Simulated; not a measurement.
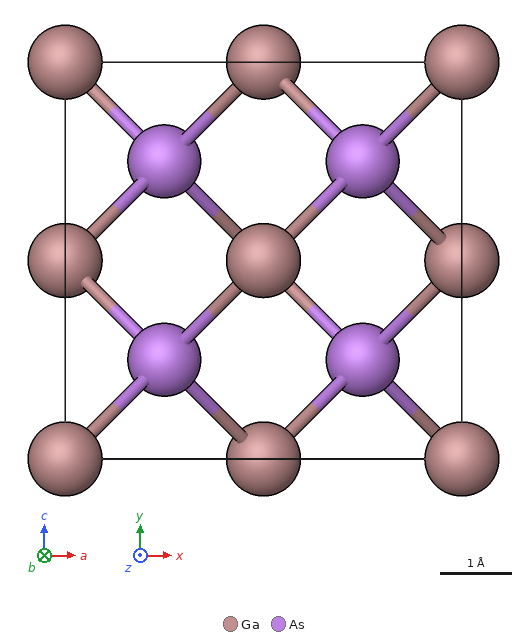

A scan of crystalline GaAs (F-43m): the cell is strained along x and oppositely along y, with the atoms kept at their fractional coordinates. x, y and z are the Cartesian axes of the input. The picture shows the reference cell. A ball-and-stick model of the conventional cell (4 times the calculation's cell), seen along the b axis. Lengths and directions refer to the drawn axes.

All numbers below come from DFT PBEsol, scalar-relativistic, plane waves, PAW. Settings: plane-wave cutoff 420 eV; k-point mesh 10 × 10 × 10; occupations gaussian; smearing width 0.05 eV; no spin polarisation. Energies (free energies at the smearing named) are counted from the cell as listed in its source, which wasn't relaxed.

```
Ga As
1.0
     0.00000    2.82685    2.82685
     2.82685    0.00000    2.82685
     2.82685    2.82685    0.00000
Ga As
1 1
Direct
  0.00000 0.00000 0.00000
  0.75000 0.75000 0.75000
```

### Give the energy at each point (the strain: −0.0200, −0.0150, −0.0100, −0.0050, 0.0000, 0.0025, 0.0050, 0.0075, 0.0100, 0.0125, 0.0150, 0.0175, 0.0200).

```
 strain  E − E(ref) (meV/atom)
−0.0200                   3.42
−0.0150                   1.92
−0.0100                   0.86
−0.0050                   0.21
 0.0000                   0.00
 0.0025                   0.05
 0.0050                   0.21
 0.0075                   0.48
 0.0100                   0.86
 0.0125                   1.34
 0.0150                   1.92
 0.0175                   2.62
 0.0200                   3.42
```

Points that are alike by symmetry were computed once.

Of the computed points the lowest is at the strain 0.00, 0.00 meV/atom. The curvature at zero strain, (1/V) d²E/dε², is about 120 GPa; it is C₁₁ + C₂₂ − 2C₁₂ with clamped ions. The distortion takes the space group from F-43m to F222. At the strain −0.02 the cell of the drawing goes a 5.654 → 5.541 Å, c 5.654 → 5.767 Å.

Timing: 9 of the runs behind this (PBEsol single point; inputs of 2 atoms) needed 1.4 to 4.6 s of wall time each (median 4.3 s), on one thread (processor not recorded). The program was a development build.
